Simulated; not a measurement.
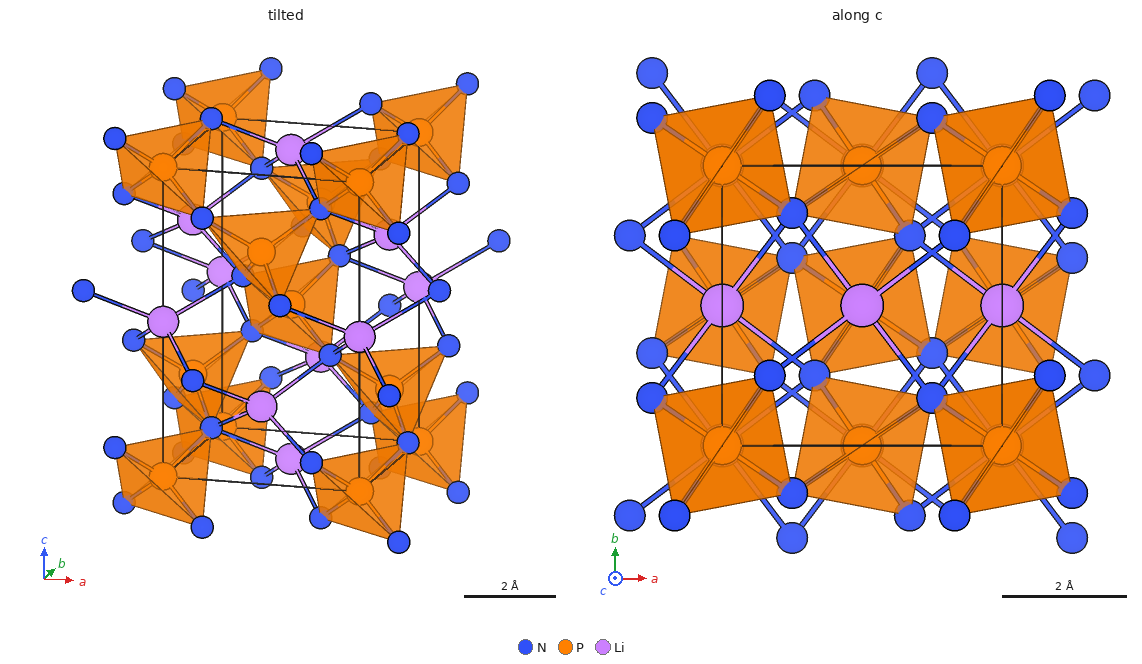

A polyhedral picture of a crystal structure, seen slightly off an axis and along the c axis. Thin lines show the conventional unit cell, with boundary atoms drawn in all their periodic places. A few atoms beyond the faces are included. Cell: a = 4.55 Å, b = 4.55 Å, c = 7.08 Å, α = 90.00°, β = 90.00°, γ = 90.00°.

The geometry is that of a structure as deposited in the Crystallography Open Database, scaled to 98.4 % of the listed volume, without relaxation. An electronic-structure calculation with the program was run on it.

Q: Notes on the structure:

A: This is LiPN2. It belongs to space group I-42d (No. 122) and has a body-centred tetragonal lattice. Prototype: chalcopyrite. Content of the cell: 4 Li, 4 P, 8 N (Z = 4). The polyhedra are PN4 tetrahedra; they share corners. N bonds to two P and two Li (about 1.6 Å to P, 2.1 Å to Li). The P atoms are each bonded to four N in a tetrahedral arrangement at about 1.6 Å. About every Li there are four N at about 2.1 Å.

Computational set-up: DFT, PAW plane waves, PBE, plane-wave cutoff 420 eV, k-points about 0.25 Å⁻¹ apart, Fermi-Dirac smearing of 0.1 eV, no spin polarisation.

Q: Classify it as metallic or gapped, with the value.

A: An insulator at this level, with a gap of 3.88 eV on the k-mesh.

Q: Predict the Bader charges.

A: Li +0.88 e; P +3.49 e; N -2.19 e.

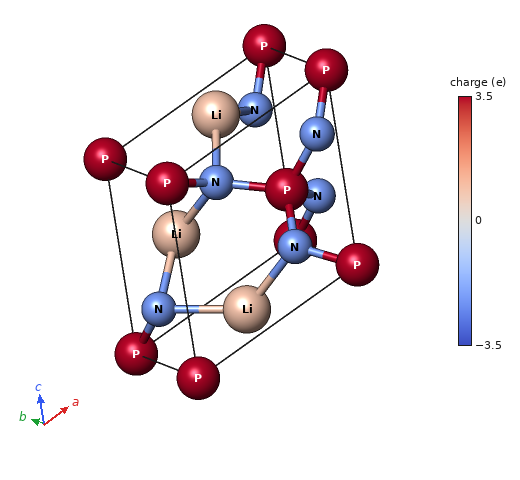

The atoms coloured by those charges. The run's cell of 8 atoms is drawn, so axes and origin can differ from the first picture.

Q: Is this the optimised geometry for these settings?

A: No. The largest force is 0.31 eV/Å, on N. The pressure is 7.3 GPa, so the cell would expand.

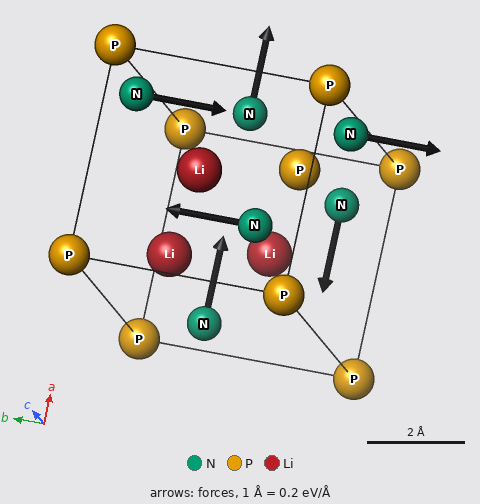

The forces as arrows. The run's cell of 8 atoms is drawn, so axes and origin can differ from the first picture.

Time and hardware: the run behind this (8 atoms in its input) took 86 s of wall time on one thread (processor not recorded). The program was a development build.
